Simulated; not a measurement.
## Energy of Ti along a shift of atoms along one path

System: Ti (8 atoms in the cell).
Method: DFT PBEsol, scalar-relativistic, plane waves, PAW, no spin polarisation.

The 9 runs differ only in the geometry, by a shift of atoms along one path in a fixed cell. The shift s is measured from run 5: Ti1 moves along the Cartesian direction (0.71, 0.71, 0.00). The structure derives from an entry of the Crystallography Open Database.

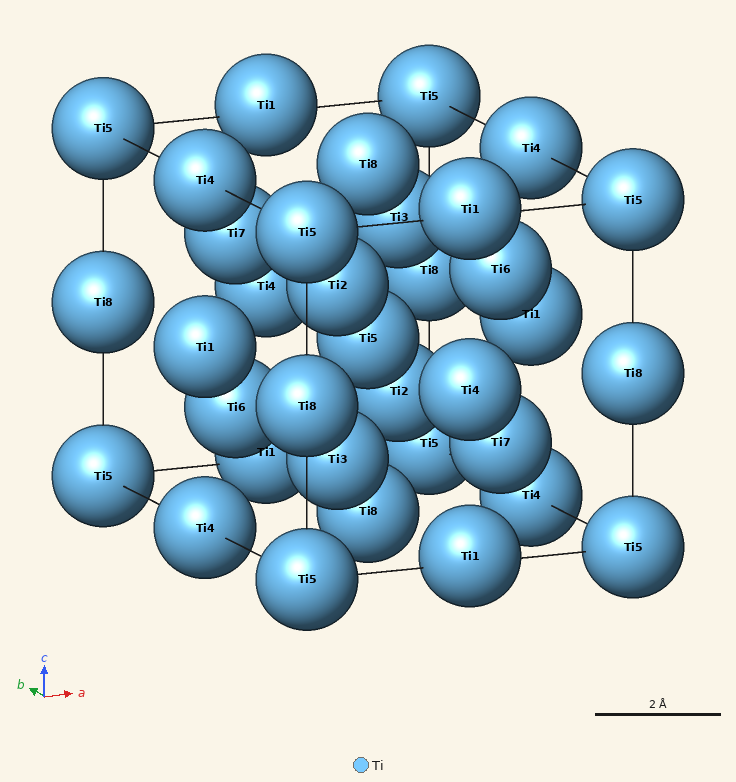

Figure 1. The structure of run 5 (spheres-only view of the cell 2 times as large as that of the calculation, set on its symmetry axes, seen slightly off an axis; atoms are numbered from 1 in the order of the input). An atom can appear more than once, as a periodic image.

**Input of run 5**
```yaml
crystal:
  lattice:
    - [4.06, -4.06, 0.0]
    - [4.06, 0.0, 4.06]
    - [0.0, -4.06, 4.06]
  atoms:
    - { symbol: Ti, position: [0.5, 0.0208997078, -0.0208997078] }
    - { symbol: Ti, position: [0.5, 0.0, 0.5] }
    - { symbol: Ti, position: [0.5, 0.5, 0.0] }
    - { symbol: Ti, position: [0.5, 0.5, 0.5] }
    - { symbol: Ti, position: [0.0, 0.0, 0.0] }
    - { symbol: Ti, position: [0.0, 0.0, 0.5] }
    - { symbol: Ti, position: [0.0, 0.5, 0.0] }
    - { symbol: Ti, position: [0.0, 0.5, 0.5] }
basis:
  ecutwfc: 420
kpoints:
  mp_grid: { grid: [10, 10, 10] }
hamiltonian:
  xc: pbesol
scf:
  occupations: { method: gaussian, width: 0.15 }
output:
  forces: true
  stress: true
  eigenvalues: true
```

Command:
```bash
dft run input.yaml --threads 2 --pin off --max-ram 5120MiB --backend cpu --events-out ev --progress --plain --runs-dir out
```

Lattice vectors (Å) and fractional positions of run 5:
```
   4.060000   -4.060000    0.000000
   4.060000    0.000000    4.060000
   0.000000   -4.060000    4.060000
Ti  0.500000  0.020900 -0.020900
Ti  0.500000  0.000000  0.500000
Ti  0.500000  0.500000  0.000000
Ti  0.500000  0.500000  0.500000
Ti  0.000000  0.000000  0.000000
Ti -0.000000  0.000000  0.500000
Ti -0.000000  0.500000  0.000000
Ti -0.000000  0.500000  0.500000
```

Run 6 differs from it as follows:
```diff
-    - { symbol: Ti, position: [0.5, 0.0208997078, -0.0208997078] }
+    - { symbol: Ti, position: [0.5, 0.0261246348, -0.0261246348] }
```

**Results, with one run withheld**

| run | shift s of Ti1 (Å) | free energy per atom, from the lowest run given (meV) | pressure (GPa) | force along the path (eV/Å) |
| --- | --- | --- | --- | --- |
| 1 | −0.4200 | 25.25 | 0.36 | 1.580 |
| 2 | −0.3000 | 7.62 | −0.05 | 0.806 |
| 3 | −0.1800 | 0.00 | −0.26 | 0.239 |
| 4 | −0.0300 | 1.13 | −0.23 | −0.365 |
| 5 | 0.0000 | 2.75 | −0.18 | −0.501 |
| 6 | 0.0300 | ? | ? | ? |
| 7 | 0.0900 | 10.97 | 0.03 | −0.979 |
| 8 | 0.1200 | 14.98 | 0.13 | −1.165 |
| 9 | 0.1500 | 19.72 | 0.24 | −1.366 |

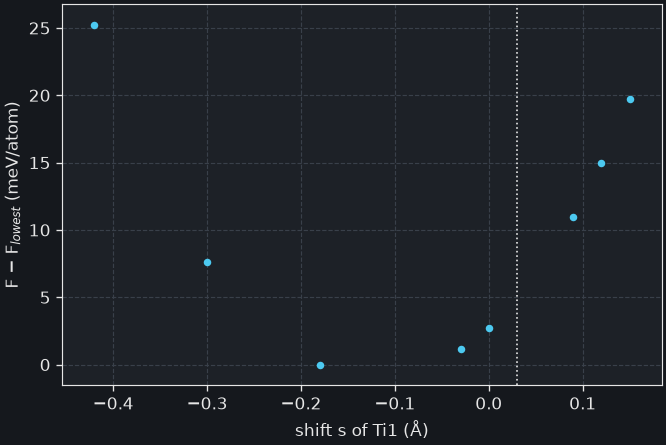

Figure 2. Free energy per atom of the runs given; the dotted line marks run 6.

Estimate the energy of run 6 from the others.

A cubic polynomial in the coordinate, fitted to the 8 runs given, misses them by at most 0.41 meV per atom. With x = s + 0.0712, it reads F = −0.6652 + 28.655 x + 286.05 x² − 23.116 x³ (meV per atom). At run 6 it gives 5.14 meV per atom, and the run itself gives 4.90. The slope of the fit gives a force −dF/ds of −0.687 eV/Å along the path (summed over the atoms that move), and the printed forces give −0.648 eV/Å. The fit has its minimum at s = −0.1210 Å.

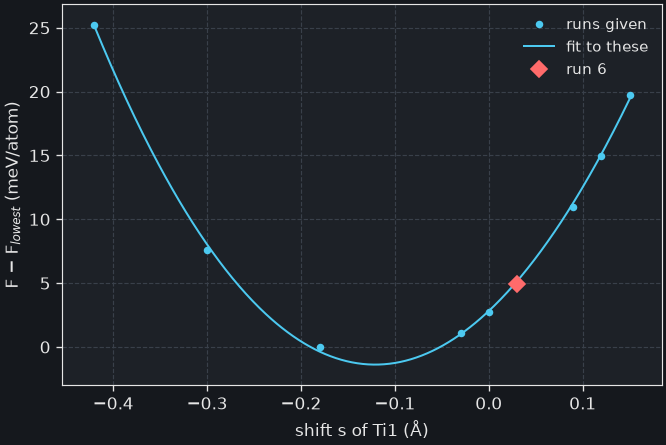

Figure 3. The fit and the withheld run.

**Output, shortened to warnings, some set-up lines, iterations and results (run 6)**
```
Basis set: ecut = 420 eV, 2685 PW (Γ), exchange–correlation on 80×80×80 points (8 copies of the dense FFT grid, shifted against one another)
Symmetry: 4 space group operations
k-points: 171 of 1000 (time reversal used)
Initial density: superposition of atomic densities (neutral atoms: chi_scale 0, normalization atom), corrected by the library's trained network
[...]
SCF iter   1: F=—  HF=-19790.767994 eV  |F-HF|=—  |Δ(HF+E_count)|=         —  Δρ=6.78e-3  dr2=4.48e-2  ethr=1.77e-3  ⟨swp⟩=5.4  Hψ=37432  notcnv=0
SCF iter   2: F=—  HF=-19790.753751 eV  |F-HF|=—  |Δ(HF+E_count)|=   1.42e-2  Δρ=3.00e-3  dr2=8.66e-3  ethr=4.66e-5  ⟨swp⟩=2.1  Hψ=14336  notcnv=0
SCF iter   3: F=—  HF=-19790.751736 eV  |F-HF|=—  |Δ(HF+E_count)|=   2.02e-3  Δρ=4.90e-4  dr2=1.41e-4  ethr=9.02e-6  ⟨swp⟩=3.0  Hψ=19749  notcnv=0
SCF iter   4: F=—  HF=-19790.751779 eV  |F-HF|=—  |Δ(HF+E_count)|=   4.32e-5  Δρ=8.70e-5  dr2=7.14e-6  ethr=1.47e-7  ⟨swp⟩=2.1  Hψ=12954  notcnv=0
SCF iter   5: F=—  HF=-19790.751785 eV  |F-HF|=—  |Δ(HF+E_count)|=   6.64e-6  Δρ=2.37e-5  dr2=6.43e-7  ethr=7.44e-9  ⟨swp⟩=3.0  Hψ=20412  notcnv=0  defer=2
SCF iter   6: F=-19790.751785 eV  HF=-19790.751785 eV  |F-HF|=1.00e-8  |Δ(HF+E_count)|=   1.51e-7  Δρ=4.33e-6  dr2=2.13e-8  ethr=1.04e-10  ⟨swp⟩=6.8  Hψ=35167  notcnv=0
SCF 1 converged in 6 iterations: F = -19790.751785 eV  dr2 = 2.13e-8
SCF converged after 6 iterations
Free energy (F): -19790.751785 eV
Harris-Foulkes:  -19790.751785 eV  (|F-HF|=1.00e-8)
Internal energy: -19790.605175 eV  (E = F + TS)
E sigma→0 (E₀):  -19790.678480 eV
Entropy (-TS):   -0.146610 eV (-18.326 meV/atom)
Fermi energy:    13.736086 eV
--- Per-component energies (eV) ---
  E_band       = -1198.439580
  E_kinetic    = 2185.930030
  E_local      = -6351.972532  (includes V_loc(G=0)·N_el)
  E_nonlocal   = 76.231436
  E_hartree    = 2615.914932
  E_xc         = -775.343552
  E_vxc        = -974.373444  (∫ρ·V_xc dr)
  E_paw        = -8181.154133  (= ΣΔE_a)
  E_vpaw       = -1366.090009  (= ΣTr[D̂ρ^β])
  E_aug_tail   = 0.000836  (compensation charges beyond the density's cutoff)
  E_ewald      = -9361.327266
  E_core_change = 1.115074  (= ΣΔE_core)
  E_smearing   = -0.146610  (= −TS)
  E_closure    = 0.000000  (closes the sum)
  Σ components = -19790.751785   (vs F -19790.751785, Δ=0.00e0)
--- Forces (eV/Å), atoms counted from 1 ---
  atom   1  Ti    -0.45785569    -0.45785569     0.00000000
  atom   2  Ti     0.02725268     0.12622299    -0.07942177
  atom   3  Ti     0.12622299     0.02725268     0.07942177
  atom   4  Ti     0.21813506     0.21813506     0.00000000
  atom   5  Ti     0.04627677     0.04627677     0.00000000
  atom   6  Ti     0.12622299     0.02725268    -0.07942177
  atom   7  Ti     0.02725268     0.12622299     0.07942177
  atom   8  Ti    -0.11350746    -0.11350746     0.00000000
  max |Σ_I F_I| component: 1.98e-8 eV/Å
--- Stress (GPa, compression-positive) ---
       -0.079746       0.151495       0.000000
        0.151495      -0.079746       0.000000
        0.000000       0.000000      -0.208440
  P = ⅓ Tr σ = -0.1226 GPa (-1.226 kbar)
```

Cost: 9 timed runs behind this (PBEsol single point; inputs of 8 atoms) took 24 to 26 s of wall time each (median 25 s), on 2 threads of Intel Xeon 6975P-C (Granite Rapids). The hosts were shared with other jobs. The program was a development build.
